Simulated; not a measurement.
## What a change does: single-point calculation on PtSe2

System: PtSe2 (P-3m1, 3 atoms in the cell).
Method of run 1: DFT, LDA, plane waves, PAW, no spin polarisation.

The structure derives from an entry of the Crystallography Open Database. Text and figures count atoms from 1; the logs count them from 0 in places.

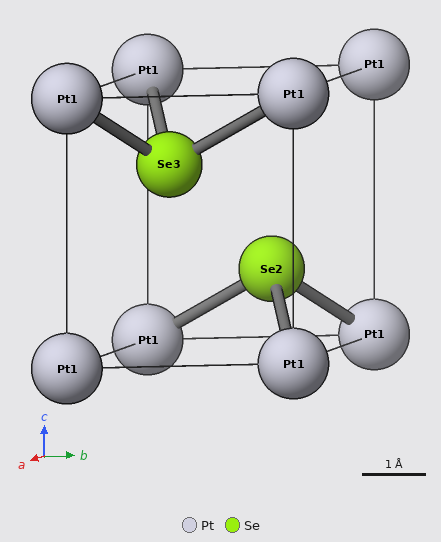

Figure 1. The structure as given in the input (ball-and-stick view of the cell of the calculation, seen slightly off an axis; atoms are numbered from 1 in the order of the input). Near neighbours in the crystal (not all of them lie inside the picture): Pt has 6 Se at 2.45 Å; Se has 3 Pt at 2.45 Å.

### Input file, run 1
```yaml
crystal:
  lattice:
    - [3.6585999552, 0.0, 0.0]
    - [-1.8292999776, 3.1684405035, 0.0]
    - [0.0, 0.0, 4.3413949202]
  atoms:
    - { symbol: Pt, position: [0.0, 0.0, 0.0] }
    - { symbol: Se, position: [0.3333333333, 0.6666666667, 0.2858288101] }
    - { symbol: Se, position: [0.6666666667, 0.3333333333, 0.7141711899] }
basis:
  ecutwfc: 420
kpoints:
  mp_grid: { grid: [12, 12, 8] }
hamiltonian:
  xc: lda
scf:
  occupations: { method: fermi_dirac, width: 0.15 }
  algorithm: density_mixing
output:
  forces: true
  eigenvalues: true
  stress: true
```

Command:
```bash
dft run input.yaml --threads 1 --pin off --max-ram 3072MiB --backend cpu --events-out ev --progress --plain --runs-dir out
```

Hardware: 1 thread of Intel Xeon @ 2.90GHz (Ice Lake), 12 GiB of memory available, shared host.

### Output, shortened to warnings, some set-up lines, iterations and results (run 1)
```
Basis set: ecut = 420 eV, 987 PW (Γ)
Symmetry: 12 space group operations
k-points: 131 of 1152
Initial density: superposition of atomic densities (neutral atoms: chi_scale 0, normalization atom), corrected by the library's trained network
[...]
SCF iter   1: F=—  HF=-23012.502539 eV  |F-HF|=—  |Δ(HF+E_count)|=         —  Δρ=6.35e-3  dr2=1.48e-2  ethr=1.77e-3  ⟨swp⟩=5.1  Hψ=14979  notcnv=0
SCF iter   2: F=—  HF=-23012.500089 eV  |F-HF|=—  |Δ(HF+E_count)|=   2.45e-3  Δρ=2.80e-3  dr2=1.79e-3  ethr=2.96e-5  ⟨swp⟩=2.1  Hψ=5729  notcnv=0
SCF iter   3: F=—  HF=-23012.499699 eV  |F-HF|=—  |Δ(HF+E_count)|=   3.90e-4  Δρ=9.84e-4  dr2=2.91e-4  ethr=3.59e-6  ⟨swp⟩=2.0  Hψ=6696  notcnv=0
SCF iter   4: F=—  HF=-23012.499636 eV  |F-HF|=—  |Δ(HF+E_count)|=   6.24e-5  Δρ=1.53e-4  dr2=1.42e-5  ethr=5.83e-7  ⟨swp⟩=2.0  Hψ=5323  notcnv=0
SCF iter   5: F=—  HF=-23012.499632 eV  |F-HF|=—  |Δ(HF+E_count)|=   4.40e-6  Δρ=7.73e-5  dr2=3.16e-6  ethr=2.85e-8  ⟨swp⟩=2.0  Hψ=6664  notcnv=0
SCF iter   6: F=—  HF=-23012.499631 eV  |F-HF|=—  |Δ(HF+E_count)|=   1.27e-6  Δρ=2.16e-5  dr2=3.74e-7  ethr=6.32e-9  ⟨swp⟩=2.0  Hψ=6692  notcnv=0
SCF iter   7: F=-23012.499631 eV  HF=-23012.499631 eV  |F-HF|=1.24e-8  |Δ(HF+E_count)|=   4.49e-8  Δρ=5.04e-6  dr2=2.05e-8  ethr=2.00e-10  ⟨swp⟩=4.5  Hψ=15078  notcnv=0
SCF 1 converged in 7 iterations: F = -23012.499631 eV  dr2 = 2.05e-8
SCF converged after 7 iterations
Free energy (F): -23012.499631 eV
Harris-Foulkes:  -23012.499631 eV  (|F-HF|=1.24e-8)
Internal energy: -23012.447027 eV  (E = F + TS)
E sigma→0 (E₀):  -23012.473329 eV
Entropy (-TS):   -0.052604 eV (-17.535 meV/atom)
Fermi energy:    16.808246 eV
--- Per-component energies (eV) ---
  E_band       = -800.522263
  E_kinetic    = 886.124938
  E_local      = -5750.351348  (includes V_loc(G=0)·N_el)
  E_nonlocal   = -968.869034
  E_hartree    = 2705.470003
  E_xc         = -472.628084
  E_vxc        = -506.305744  (∫ρ·V_xc dr)
  E_paw        = -12833.816567  (= ΣΔE_a)
  E_vpaw       = 127.937145  (= ΣTr[D̂ρ^β])
  E_aug_tail   = -0.001024  (compensation charges beyond the density's cutoff)
  E_ewald      = -6583.274505
  E_core_change = 4.898594  (= ΣΔE_core)
  E_smearing   = -0.052604  (= −TS)
  E_closure    = -0.000000  (closes the sum)
  Σ components = -23012.499631   (vs F -23012.499631, Δ=0.00e0)
--- Forces (eV/Å), atoms counted from 1 ---
  atom   1  Pt     0.00000000    -0.00000000     0.00000000
  atom   2  Se     0.00000000     0.00000000     0.00095261
  atom   3  Se     0.00000000     0.00000000    -0.00095261
  max |Σ_I F_I| component: 2.10e-30 eV/Å
--- Stress (GPa, compression-positive) ---
       16.007458      -0.000000       0.000000
        0.000000      16.007458       0.000000
       -0.000000       0.000000      15.991169
  P = ⅓ Tr σ = 16.0020 GPa (160.020 kbar)
```

The input of run 2 differs as follows (lines with − go, lines with + come):
```diff
-    - [3.6585999552, 0.0, 0.0]
-    - [-1.8292999776, 3.1684405035, 0.0]
-    - [0.0, 0.0, 4.3413949202]
+    - [3.7414042293, 0.0, 0.0]
+    - [-1.8707021146, 3.2401511084, 0.0]
+    - [0.0, 0.0, 4.764200838]
-    - { symbol: Se, position: [0.3333333333, 0.6666666667, 0.2858288101] }
-    - { symbol: Se, position: [0.6666666667, 0.3333333333, 0.7141711899] }
+    - { symbol: Se, position: [0.3333333333, 0.6666666667, 0.2647678366] }
+    - { symbol: Se, position: [0.6666666667, 0.3333333333, 0.7352321634] }
+  xc_grid: 3
-  algorithm: density_mixing
+  convergence: { dr2_threshold: 0.0001 }
+  n_extra_bands: 4
```

What does this change do to the results?

With the same functional and potentials, run 2 lies 102.2 meV per atom lower (other lines of the input change too). The pressure goes from 16.00 to 0.00 GPa. The volume per atom goes from 16.78 to 19.25 Å³. The SCF takes 6 iterations against 7. The plane waves at Γ go from 987 to 1119.

### Output, shortened to warnings, some set-up lines, iterations and results (run 2)
```
Warning: scf.convergence.dr2_threshold = 1e-4 eV is looser than this run's default, which is 1e-7 eV or tighter. The error in the forces grows as the threshold's square root, so leave the key out unless less accurate forces are enough
Warning: output.stress: scf.convergence.dr2_threshold = 1e-4 eV is looser than the 3e-10 eV advised for a printed stress (1e-10 eV for each atom of the cell: 3). What an SCF threshold leaves in a stress goes as its square root, and in the free energy as the threshold itself, and one threshold admits the most on a small cell: of the crystals measured, under no hybrid functional and no lock of the …
Basis set: ecut = 420 eV, 1119 PW (Γ), exchange–correlation on 81×81×96 points (27 copies of the dense FFT grid, shifted against one another)
Symmetry: 12 space group operations
k-points: 131 of 1152
Initial density: superposition of atomic densities (neutral atoms: chi_scale 0, normalization atom), corrected by the library's trained network
[...]
SCF iter   1: F=—  HF=-23012.807019 eV  |F-HF|=—  |Δ(HF+E_count)|=         —  Δρ=4.95e-3  dr2=6.43e-3  ethr=1.77e-3  ⟨swp⟩=5.1  Hψ=14142  notcnv=0
SCF iter   2: F=—  HF=-23012.807525 eV  |F-HF|=—  |Δ(HF+E_count)|=   5.06e-4  Δρ=1.78e-3  dr2=2.72e-3  ethr=1.29e-5  ⟨swp⟩=2.0  Hψ=7611  notcnv=0
SCF iter   3: F=—  HF=-23012.806472 eV  |F-HF|=—  |Δ(HF+E_count)|=   1.05e-3  Δρ=5.13e-4  dr2=2.59e-4  ethr=5.43e-6  ⟨swp⟩=2.0  Hψ=6571  notcnv=0
SCF iter   4: F=-23012.806377 eV  HF=-23012.806379 eV  |F-HF|=1.54e-6  |Δ(HF+E_count)|=   9.35e-5  Δρ=8.45e-5  dr2=2.22e-6  ethr=5.18e-7  ⟨swp⟩=2.6  Hψ=6944  notcnv=0
SCF iter   5: F=-23012.806378 eV  HF=-23012.806378 eV  |F-HF|=2.21e-7  |Δ(HF+E_count)|=   3.87e-7  Δρ=2.07e-5  dr2=2.40e-7  ethr=4.44e-9  ⟨swp⟩=2.1  Hψ=6910  notcnv=0
SCF iter   6: F=-23012.806378 eV  HF=-23012.806378 eV  |F-HF|=6.18e-11  |Δ(HF+E_count)|=   7.42e-8  Δρ=3.42e-6  dr2=3.85e-9  ethr=4.81e-10  ⟨swp⟩=1.1  Hψ=10924  notcnv=0
SCF 1 converged in 6 iterations: F = -23012.806378 eV  dr2 = 3.85e-9
SCF converged after 6 iterations
Free energy (F): -23012.806378 eV
Harris-Foulkes:  -23012.806378 eV  (|F-HF|=6.18e-11)
Internal energy: -23012.746915 eV  (E = F + TS)
E sigma→0 (E₀):  -23012.776646 eV
Entropy (-TS):   -0.059464 eV (-19.821 meV/atom)
Fermi energy:    13.836557 eV
--- Per-component energies (eV) ---
  E_band       = -931.924664
  E_kinetic    = 877.958784
  E_local      = -6412.332445  (includes V_loc(G=0)·N_el)
  E_nonlocal   = -969.325296
  E_hartree    = 2972.457889
  E_xc         = -468.879672
  E_vxc        = -501.442598  (∫ρ·V_xc dr)
  E_paw        = -12833.467372  (= ΣΔE_a)
  E_vpaw       = 128.301898  (= ΣTr[D̂ρ^β])
  E_aug_tail   = -0.001044  (compensation charges beyond the density's cutoff)
  E_ewald      = -6184.056352
  E_core_change = 4.898594  (= ΣΔE_core)
  E_smearing   = -0.059464  (= −TS)
  E_closure    = -0.000000  (closes the sum)
  Σ components = -23012.806378   (vs F -23012.806378, Δ=0.00e0)
--- Forces (eV/Å), atoms counted from 1 ---
  atom   1  Pt     0.00000000     0.00000000     0.00000000
  atom   2  Se    -0.00000000     0.00000000    -0.00011231
  atom   3  Se     0.00000000     0.00000000     0.00011231
  max |Σ_I F_I| component: 2.31e-18 eV/Å
--- Stress (GPa, compression-positive) ---
       -0.004141       0.000000       0.000000
        0.000000      -0.004141       0.000000
        0.000000       0.000000      -0.003727
  P = ⅓ Tr σ = -0.0040 GPa (-0.040 kbar)
```

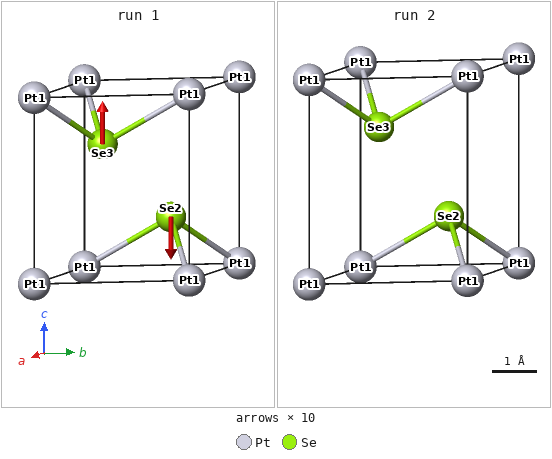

Figure 2. The two input geometries at one scale (ball-and-stick view of the cell of the calculation, seen slightly off an axis). The red arrows on the first give the shifts of the atoms relative to the cell, with their mean removed, magnified 10 times. The largest moves relative to the cell, 0.10 Å, are those of Se2 and Se3. Pt stays in place. (The mean shift of all atoms is removed.) The drawn cell changes as follows: a = b 3.659 → 3.741 Å (+2.3 %), c 4.341 → 4.764 Å (+9.7 %); the volume changes by +14.8 %. Among the contacts that change: Pt1–Se2 2.450 → 2.501 Å.

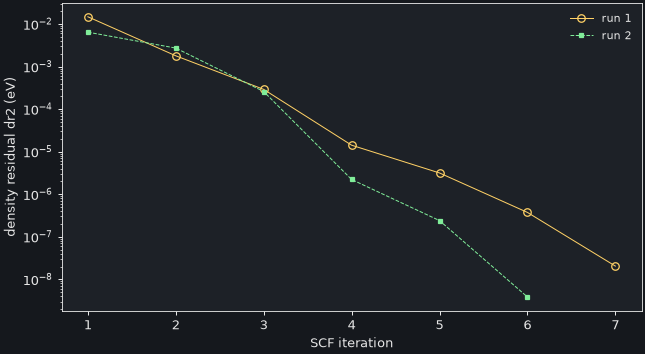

Figure 3. Convergence of the two runs: density residual dr2 against the SCF iteration. Run 1 takes 7 iterations in all, and run 2 takes 6.

### The two runs side by side

| quantity | run 1 | run 2 |
| --- | --- | --- |
| outcome | converged | converged |
| free energy per atom (eV) | −7670.8332 | −7670.9355 |
| energy per atom, smearing taken to zero (eV) | −7670.8244 | −7670.9255 |
| gap on the mesh (eV) | 0.00 | 0.00 |
| pressure (GPa) | 16.00 | 0.00 |
| volume per atom (Å³) | 16.78 | 19.25 |
| largest force (eV/Å) | 0.001 | 0.000 |
| SCF iterations | 7 | 6 |
| irreducible k-points | 131 | 131 |
| plane waves at Γ | 987 | 1119 |
| wall time (shared host) | 7.2 s | 7.8 s |

For both runs: Results are sensitive to the k-point mesh. Spin–orbit coupling is left out, which matters for Pt. For run 1: The cell is under a pressure of 16.0 GPa at this level, so it is not at its volume of zero pressure. For run 2: These settings are looser than, or depart from, a standard set-up, so the numbers are not reference values for this system. Warnings: the SCF threshold is loose for the printed forces; the SCF threshold is looser than advised for the printed stress.
